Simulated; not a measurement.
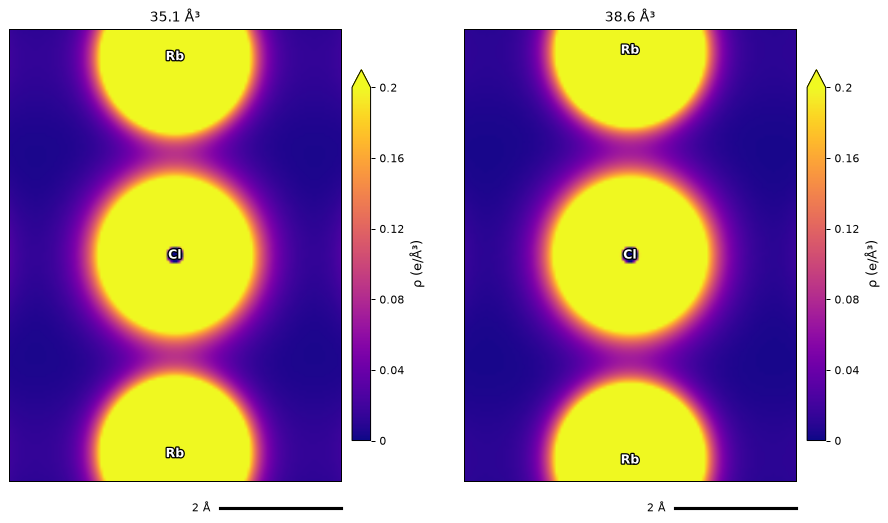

RbCl. The valence pseudo-density of cells scaled evenly to different volumes (given per atom above each panel), on the (101̄) plane of each (indices in the axes of the cell below), at one length scale and on one colour scale.

Computed with DFT PBEsol, scalar-relativistic, plane waves, PAW.

In a PAW calculation such maps are meaningful between the atoms, not at the nuclei.

The largest cell:

```yaml
crystal:
  lattice:
    - [0.00000, 3.37969, 3.37969]
    - [3.37969, 0.00000, 3.37969]
    - [3.37969, 3.37969, 0.00000]
  atoms:
    - { symbol: Rb, position: [0.00000, 0.00000, 0.00000] }
    - { symbol: Cl, position: [0.50000, 0.50000, 0.50000] }
```

| volume (Å³/atom) | Rb–Cl contact in the plane (Å) | ρ at its midpoint (e/Å³) | pressure (GPa) | gap on the mesh (eV) | 
| --- | --- | --- | --- | --- |
| 35.09 | 3.274 | 0.087 | 0.0 | 4.89 | 
| 36.15 | 3.306 | ? | ? | ? | 
| 38.60 | 3.380 | 0.071 | −1.3 | 4.63 | 

What values belong in the row with question marks?

Over the known rows ln ρ falls by 1.92 per Å of Rb–Cl distance (the line through the two), which gives 0.082 e/Å³ at 3.306 Å; the calculation gives 0.082 e/Å³. For the pressure, a straight line in volume between the neighbouring rows gives −0.4 GPa; the calculation gives −0.5. For the gap on the mesh, a straight line in volume between the neighbouring rows gives 4.81 eV; the calculation gives 4.81.

Wall times with 2 atoms in the input: PBEsol cell relaxation, 1.7 s on one thread of Intel Xeon Platinum 8559C (Emerald Rapids); PBEsol single point (2 runs), 1.5 to 3.4 s each on one thread of AMD EPYC 7R43 (Zen 3). The times give a sense of scale, and aren't a controlled comparison. The hosts were shared, and the program was a development build.
